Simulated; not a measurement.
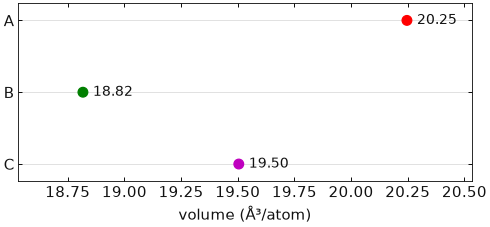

Plotted: volume by functional for YRh, space group Pm-3m (No. 221). The labels are replaced by letters. In alphabetical order the cases are: LDA; PBE; PBE+D3(BJ).

Structure:
```yaml
crystal:
  lattice:
    - [3.40700, 0.00000, 0.00000]
    - [0.00000, 3.40700, 0.00000]
    - [0.00000, 0.00000, 3.40700]
  atoms:
    - { symbol: Y, position: [0.50000, 0.50000, 0.50000] }
    - { symbol: Rh, position: [0.00000, 0.00000, 0.00000] }
```

Calculation: volume and cell lengths of one structure relaxed by several density functionals; plane waves with PAW datasets, Γ-centred k mesh. All runs: no spin polarisation.

- occupations: Gaussian
- smearing width: 0.1 eV

The space group named is that of the starting cell.

Q: Which letter stands for which functional?

A: A: PBE (20.2 Å³/atom); B: LDA (18.8 Å³/atom); C: PBE+D3(BJ) (19.5 Å³/atom).

Timing: 3 of the runs behind this (inputs of 2 atoms) took 4.7 to 22 s of wall time each, on 1 to 4 threads of Arm Neoverse V1 (where recorded). Some hosts were shared, and the program was a development build.
